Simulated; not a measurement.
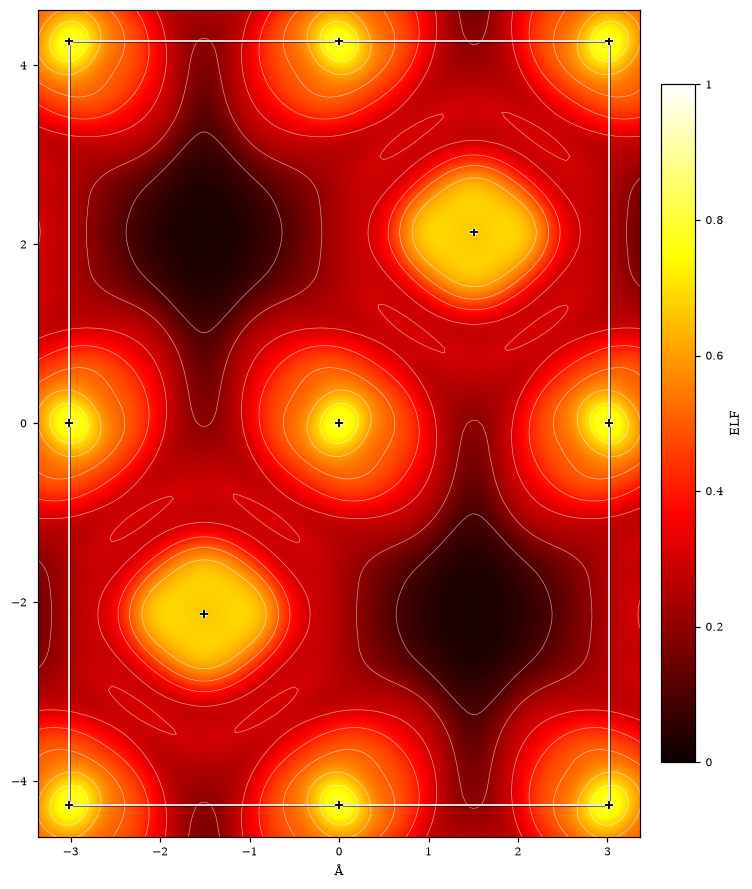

The electron localisation function on a plane through atoms (crosses mark nuclei in the plane).

Computed with an electronic-structure code, DFT PBEsol, scalar-relativistic, plane waves, PAW.

Candidates:
A. FeSi$_{2}$, a = 2.68 Å, b = 2.68 Å, c = 5.11 Å, α = 90.00°, β = 90.00°, γ = 90.00°. Space group P4/mmm; computed without spin polarisation.
B. Hg$_{4}$Pt, a = 6.04 Å, b = 6.04 Å, c = 6.04 Å, α = 90.00°, β = 90.00°, γ = 90.00°. Space group Im-3m; changed on purpose from its base cell (volume × 0.91); computed pressure about 10 GPa in this cell.
C. YSe, a = 5.69 Å, b = 5.69 Å, c = 5.69 Å, α = 90.00°, β = 90.00°, γ = 90.00°. Space group Fm-3m; computed without spin polarisation.

### Which system is this?

Candidate B: Hg$_{4}$Pt on the (011̄) plane of the conventional cell, which holds Hg and Pt. Hg–Pt (2.61 Å): the ELF is about 0.30 at the midpoint (no localised pair shows between them).

Wall times: PBEsol single point (5 atoms), 14 s; PBEsol cell relaxation (2 runs, 2 to 3 atoms), 20 to 88 s each. They ran on one thread of Arm Neoverse V1 or Intel Xeon at 2.5 GHz (Skylake/Cascade Lake). This isn't a like-for-like benchmark. The hosts were shared, and the program was a development build.
